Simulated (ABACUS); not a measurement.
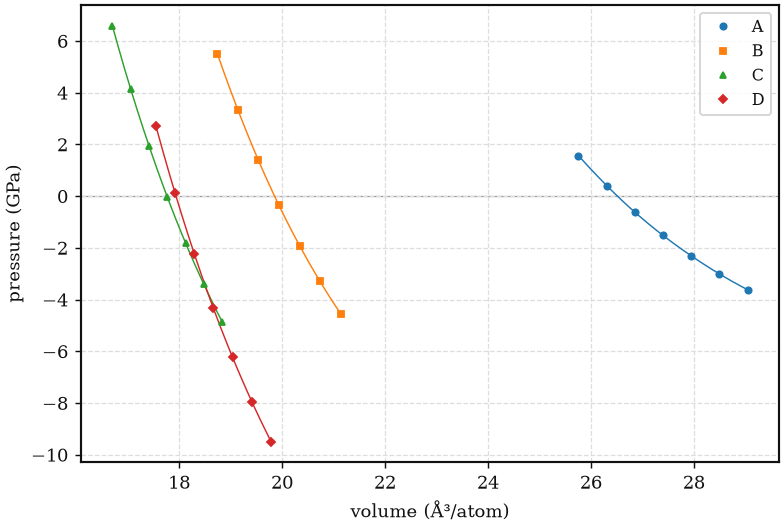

The plot gives the computed pressure against volume, with one curve for each compound, for CuI, LaN, PbO and SnO (all in space group P4/nmm (No. 129)). The labels are replaced by letters.

Method: DFT in plane waves or numerical atomic orbitals with pseudopotentials, no spin polarisation; energies at scaled volumes of the given cell, shape and fractions fixed, counted from the fit's minimum, third-order Birch-Murnaghan fit (ABACUS 3.10.1). Level: PBEsol.

occupations Fermi–Dirac; smearing width 0.05 eV; potentials PseudoDojo NC SR 0.4.1 PBEsol standard.

Q: Which letter stands for which compound?

A: A: CuI; B: PbO; C: SnO; D: LaN.

Keep in mind: spin-orbit coupling left out, heavy elements (PbO); the atomic fractions, and in a volume scan the shape, are frozen while scaling, which makes layered, chain and framework solids too stiff.

Run times: 32 timed runs behind this (PBEsol equation of state; inputs of 4 atoms) took 7.6 s to 12 min of wall time each (median 32 s), on 4 MPI ranks of various AMD EPYC and Intel Xeon processors. The hosts were shared with other jobs, which can slow a run.
